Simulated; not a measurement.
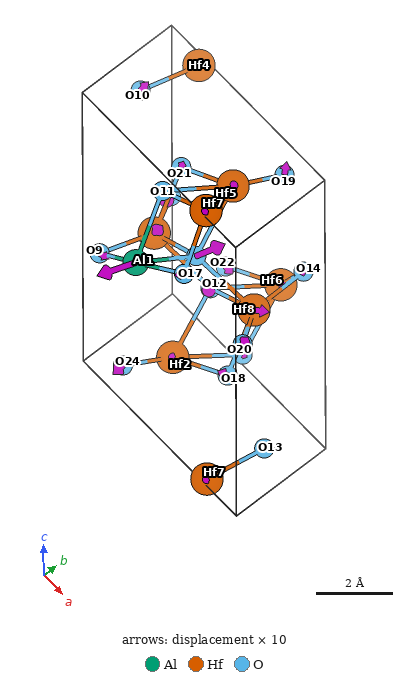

This is a relaxation of a defect cell of composition Hf7AlO16 (cell charge −1). The starting structure is drawn; purple arrows show the displacements, 10 times their true length.

The picture is a ball-and-stick view of the cell of the calculation, seen slightly off an axis.

Theory: DFT PBE, scalar-relativistic, plane waves, PAW. Settings: plane-wave cutoff 420 eV; k-point mesh 2 × 2 × 2; occupations gaussian; smearing width 0.02 eV; mesh shifted by (0.5, 0.5, 0.5); no spin polarisation; atoms relaxed in a fixed cell; force threshold 0.03 eV/Å; at most 40 steps.

> Describe the change and its energy.

The energy falls by 0.183 eV per cell of the calculation in 5 geometry steps. Largest force component: 1.4 eV/Å at the start, 0.0072 eV/Å at the end. The Al atom moves most: 0.13 Å along [−2 −3 −1]. Largest moves by element: Al 0.13 Å, O 0.11 Å, Hf 0.05 Å. The cell doesn't change. Near-neighbour distances that change, for instance: Al–O 2.149 → 2.386 Å, Hf–O 2.347 → 2.222 Å, Hf–O 2.302 → 2.357 Å, Al–O 2.055 → 2.110 Å. Among the angles between lasting bonds that change: O–Al–O 167.1° → 159.7°, O–Al–O 105.1° → 111.1°, O–Al–O 91.4° → 96.6°.

Limits of the set-up: the periodic images lie only 6.8 Å apart, so the values are limited by the cell's size; the cell is charged, on a uniform background, and energies carry no finite-size correction.

The PBE relaxation behind this (24 atoms in its input) took 36 s of wall time on 8 threads of Arm Neoverse V2, with a peak memory of 1.2 GiB. Command: `dft run input.yaml --threads 8 --pin off --max-ram 16384MiB --backend cpu --events-out ev --progress --plain --runs-dir out`. The host was shared with other jobs. The program was a development build.
